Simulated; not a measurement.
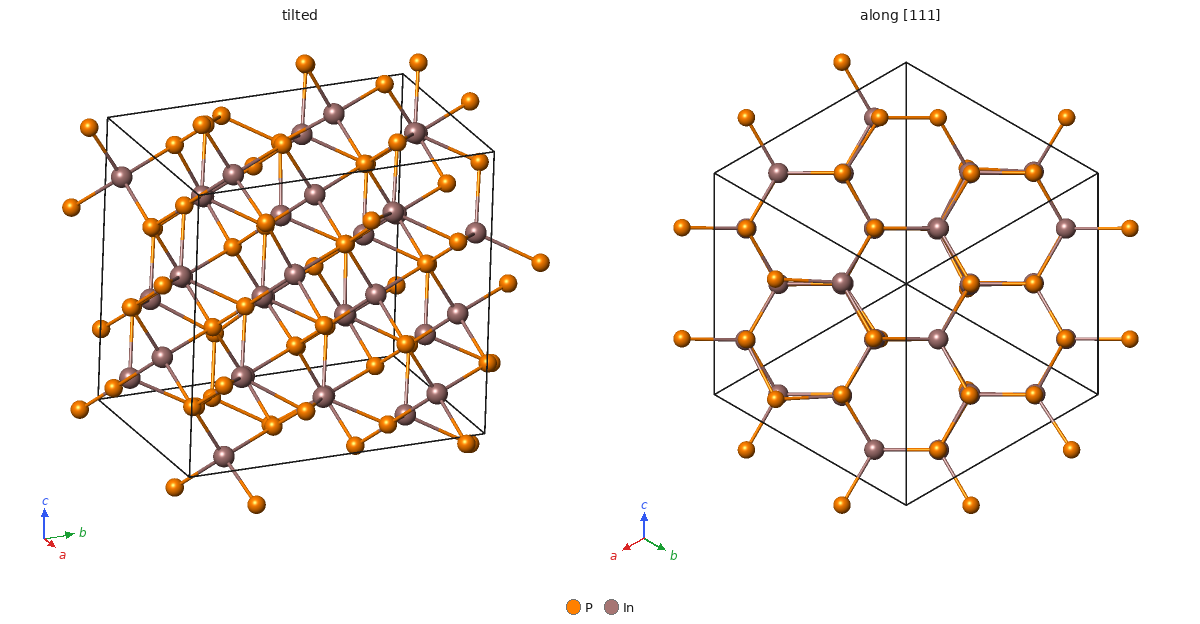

Ball-and-stick drawing of the structure, looking slightly off an axis and along [111]. The box is the simulation cell; atoms on or close to its faces, edges and corners are drawn wherever they repeat. A few atoms beyond the faces are included. Cell: a = 10.884 Å, b = 10.884 Å, c = 10.884 Å, α = 84.04°, β = 84.04°, γ = 84.04°.

Describe the arrangement of the atoms.

It has the composition In23P25. The structure has R3 (No. 146) symmetry and a rhombohedral (trigonal R) lattice. Cell content: 23 In, 25 P, that is 1 formula unit. Counting atoms within bonding range gives coordination numbers of In 4 and P 4.

The initial geometry was a structure listed in the Materials Project, repeated into a supercell with a point defect put in. The atoms were relaxed in a fixed cell with the program, DFT PBE, scalar-relativistic, plane waves, PAW.

Time and hardware: a run of the PBE relaxation behind this (48 atoms in its input) took 11 min (wall time) on 4 threads of Arm Neoverse V1, with a peak memory of 4.5 GiB. The host was shared with other jobs. The program was a development build.
